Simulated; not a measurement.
Here is a crystal structure:

```yaml
crystal:
  lattice:
    - [3.13022, 0.00000, 0.00000]
    - [-1.56511, 2.71085, 0.00000]
    - [0.00000, 0.00000, 5.01808]
  atoms:
    - { symbol: Al, position: [0.33333, 0.66667, 0.00173] }
    - { symbol: Al, position: [0.66667, 0.33333, 0.50173] }
    - { symbol: N, position: [0.33333, 0.66667, 0.38327] }
    - { symbol: N, position: [0.66667, 0.33333, 0.88327] }
```

Say what kind of structure these coordinates give.

Answer. Formula: AlN. The lattice is primitive hexagonal and the space group P6_3mc (No. 186). The arrangement is known as wurtzite. The cell has 4 atoms, namely 2 Al, 2 N. Al bonds to four N in a tetrahedral arrangement at 1.90 to 1.91 Å. N is linked to four Al in a tetrahedral arrangement at 1.90 to 1.91 Å. The bonds build a three-dimensional framework.

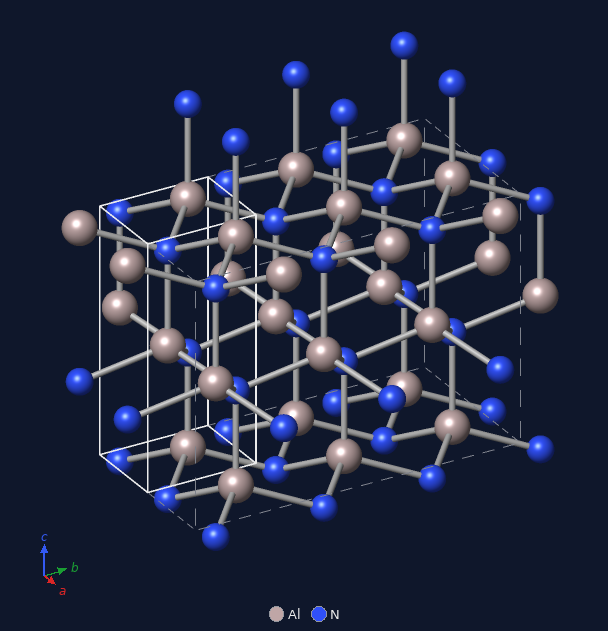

Crystal structure, ball-and-stick style, seen slightly off an axis. One conventional unit cell is drawn solid; the view covers 2×3×1 cells. Atoms outside the box are added where they are bonded to one inside.

The model was built from a structure as deposited in the Crystallography Open Database. What is shown is the relaxed result from DFT PBE, scalar-relativistic, plane waves, PAW.

Run time: the PBE cell relaxation behind this (4 atoms in its input) needed 2 min of wall time on one thread of Arm Neoverse V2, with a peak memory of 0.47 GiB. Command: `dft run input.yaml --threads 1 --pin off --max-ram 2560MiB --backend cpu --events-out ev --progress --plain --runs-dir out`. The host was shared, so the time is rough. The program was a development build.
